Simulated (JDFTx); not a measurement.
# Energy of BeTe along an even scaling of the cell

System: BeTe (F-43m, 2 atoms in the cell).
Method: Kohn-Sham DFT of a periodic cell, LDA, PseudoDojo-SR-LDA-0.4.1-standard, no spin polarisation (JDFTx 1.7.0 (patched build)).

The 7 runs differ only in the geometry, by an even scaling of the cell at fixed fractional positions. The structure derives from an entry of the Crystallography Open Database.

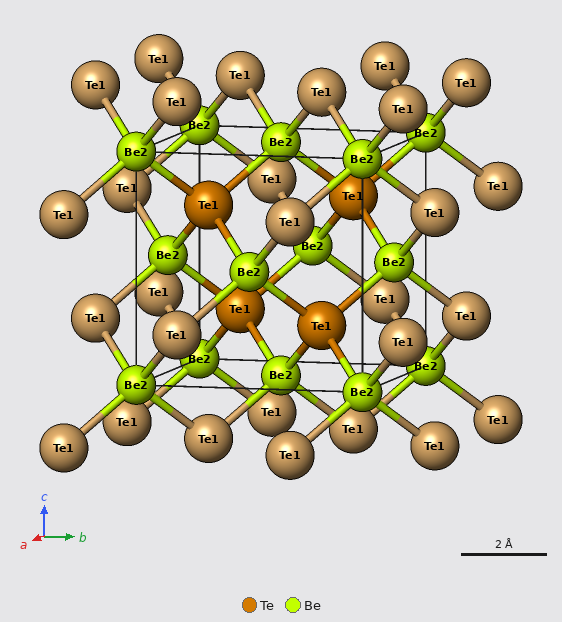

Figure 1. The structure of run 4 (ball-and-stick view of the cell 4 times as large as that of the calculation, set on its symmetry axes, seen slightly off an axis; neighbours outside the cell are drawn fainter; atoms are numbered from 1 in the order of the input). An atom can appear more than once, as a periodic image.

### Input of run 4
```
lattice \
    0.0000000000     2.7700000000     2.7700000000 \
    2.7700000000     0.0000000000     2.7700000000 \
    2.7700000000     2.7700000000     0.0000000000
latt-scale 1.889726124626 1.889726124626 1.889726124626
coords-type Lattice
ion Te     0.7500000000     0.7500000000     0.7500000000 1
ion Be     0.0000000000     0.0000000000     0.0000000000 1

ion-species pseudo/Te.upf
ion-species pseudo/Be.upf
elec-cutoff 44 352
elec-ex-corr lda-PW
kpoint-folding 8 8 8
elec-smearing Fermi 0.0018374661
elec-n-bands 16
electronic-SCF nIterations 100 energyDiffThreshold 1e-09
electronic-minimize nIterations 30 energyDiffThreshold 1e-7
forces-output-coords Cartesian

dump-name run.$VAR
dump End Ecomponents EigStats BandEigs Kpoints Forces Stress
```

Command:
```bash
jdftx -c 1 -i BeTe.in -o BeTe.out
```

Run 6 differs from it as follows:
```diff
-    0.0000000000     2.7700000000     2.7700000000 \
-    2.7700000000     0.0000000000     2.7700000000 \
-    2.7700000000     2.7700000000     0.0000000000
+    0.0000000000     2.8064515486     2.8064515486 \
+    2.8064515486     0.0000000000     2.8064515486 \
+    2.8064515486     2.8064515486     0.0000000000
```

### Results, with one run withheld

| run | volume per atom (Å³) | free energy per atom, from the lowest run given (meV) | pressure (GPa) | gap on the mesh (eV) |
| --- | --- | --- | --- | --- |
| 1 | 19.979 | 22.21 | 5.20 | 1.62 |
| 2 | 20.404 | 10.66 | 3.50 | 1.67 |
| 3 | 20.829 | 3.39 | 1.97 | 1.73 |
| 4 | 21.254 | 0.00 | 0.57 | 1.78 |
| 5 | 21.679 | 0.13 | −0.68 | 1.82 |
| 6 | 22.104 | ? | ? | ? |
| 7 | 22.529 | 9.64 | −2.86 | 1.91 |

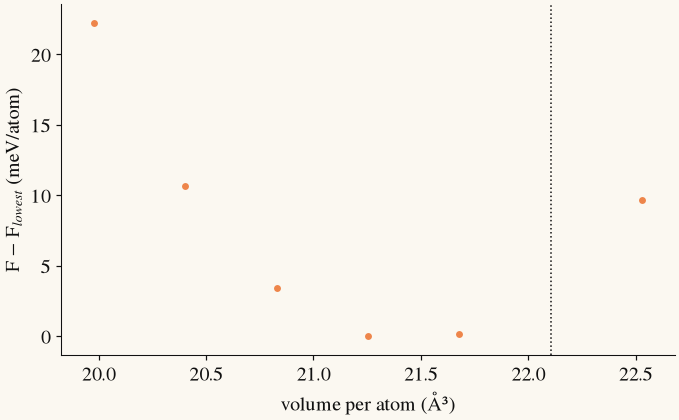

Figure 2. Free energy per atom of the runs given; the dotted line marks run 6.

Fit the runs given and predict run 6.

A cubic polynomial in V^(−2/3) (the Birch–Murnaghan form), fitted to the 6 runs given, misses them by under 0.01 meV per atom. With x = V^(−2/3) − 0.13102 Å⁻², it reads F = 0.90223 + 1697.9 x + 5.728e+05 x² − 91021 x³ (meV per atom). At run 6 it gives 3.44 meV per atom, and the run itself gives 3.44. The slope of the fit gives a pressure −dF/dV of −1.81 GPa there, and the run prints −1.83 GPa. The fit has its minimum at 21.449 Å³ per atom, where V d²F/dV² gives 63.9 GPa: the bulk modulus at this level, since symmetry fixes the shape and the positions. The gap on the mesh goes, without turning, from 1.62 eV in run 1 to 1.91 eV in run 7; run 6 has 1.87 eV. These are gaps of this functional on this mesh, which can miss the band edges; they aren't the measured gap.

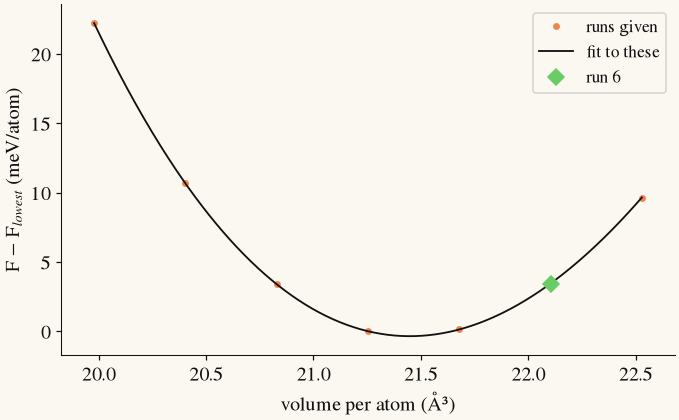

Figure 3. The fit and the withheld run.

### Some lines of the output (run 6)
```
[...]
unit cell volume = 298.332
     Etot =     -107.3201280389584014
        F =     -107.3201280389652084
	HOMO-LUMO gap: +0.068723
	Optical gap  : +0.133476 at state 0 ( [ +0.000000 +0.000000 +0.000000 ] spin 0 )
```

Timing: 7 timed runs behind this (LDA equation of state; inputs of 2 atoms) took 98 s to 1.7 min of wall time each (median 99 s), on one thread of Arm Neoverse V1. The hosts were shared, so the times are rough.
